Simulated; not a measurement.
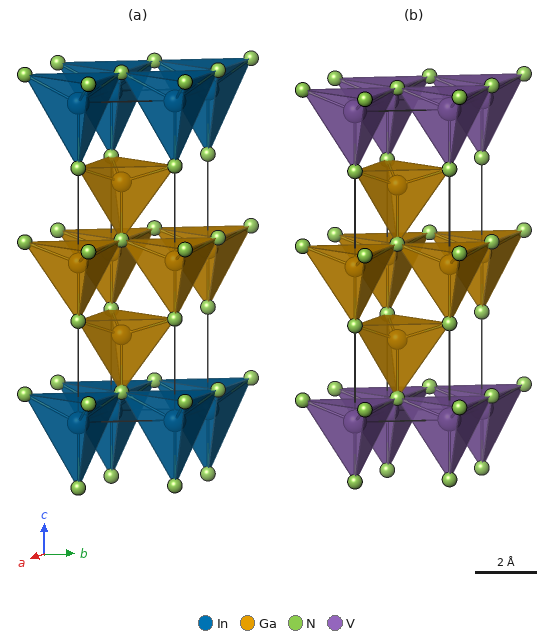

Left: solid InGa3N4 (set up in P3m1). Right: the same structure after one change, at the same scale. The picture is a polyhedral view of the cell of the calculation, seen slightly off an axis.

Level of theory: DFT r2SCAN, scalar-relativistic, plane waves, PAW. Set-up: plane-wave cutoff 500 eV; k-point mesh 12 × 12 × 4; occupations gaussian; smearing width 0.02 eV. Spin polarisation is switched on in some of the runs only.

Q: What distinguishes the right structure from the left one?

A: Every indium atom is replaced by vanadium, which gives VGa3N4. Cell and atoms are relaxed again (to zero pressure within 0.1 GPa, forces under 0.01 eV/Å).

Q: And its effect?

A: The volume per atom goes from 12.38 to 11.50 Å³. Cell: a = b 3.267 → 3.196 Å (−2.2 %), c 10.719 → 10.407 Å (−2.9 %). Volume −7.1 %. The space group stays P3m1 (No. 156). The absolute magnetisation per cell goes from 0.00 to 2.29 μB (net moment 0.00 and 2.00 μB). The gap on the k-mesh: 1.07 eV before, 0.21 eV after.

Of two of the runs behind this (r2SCAN cell relaxation; inputs of 8 atoms), the shorter took 2.7 min of wall time and the longer 5.1 min, on 2 threads of AMD EPYC 7R43 (Zen 3) or virtual AMD Turin (Zen 5). The hosts were shared, so the times are rough. The program was a development build.
